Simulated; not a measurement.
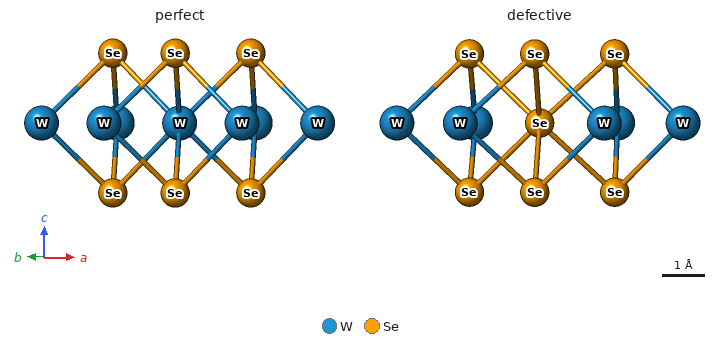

Left: perfect WSe₂. Right: the same region with one point defect, after relaxing the atoms in a supercell of 42 sites. Style: ball-and-stick. Shown: the atoms within 3.8 Å of one point, from a free direction.

Level of theory: DFT PBE, scalar-relativistic, plane waves, PAW. Settings: plane-wave cutoff 420 eV; k-point mesh 2 × 2 × 2; occupations gaussian; smearing width 0.01 eV; collinear spin. The cell is small and the k-mesh coarse, so the numbers are rough. A uniform background neutralises the charged cell. The axes drawn are those of the host's conventional cell.

**What kind of defect was made?**

A tungsten atom is replaced by selenium.

The charge state of the cell is −1.

**How does the lattice respond?**

In the host the W atom has 6 Se at 2.55 Å; the Se atom ends with 6 Se at 2.61 Å. Of the host's atoms, a tungsten atom moves furthest from its site, by 0.13 Å.

Limits of the set-up: without a dispersion correction the spacing of layers or molecules that only dispersion holds together is unreliable.

Wall-clock times with 42 atoms in the input, where recorded: PBE single point, 29 s; PBE relaxation, 8.1 min. They ran on 4 threads of Arm Neoverse V2. Each time covers all that its run computed. The machines were shared, and the program was a development build.
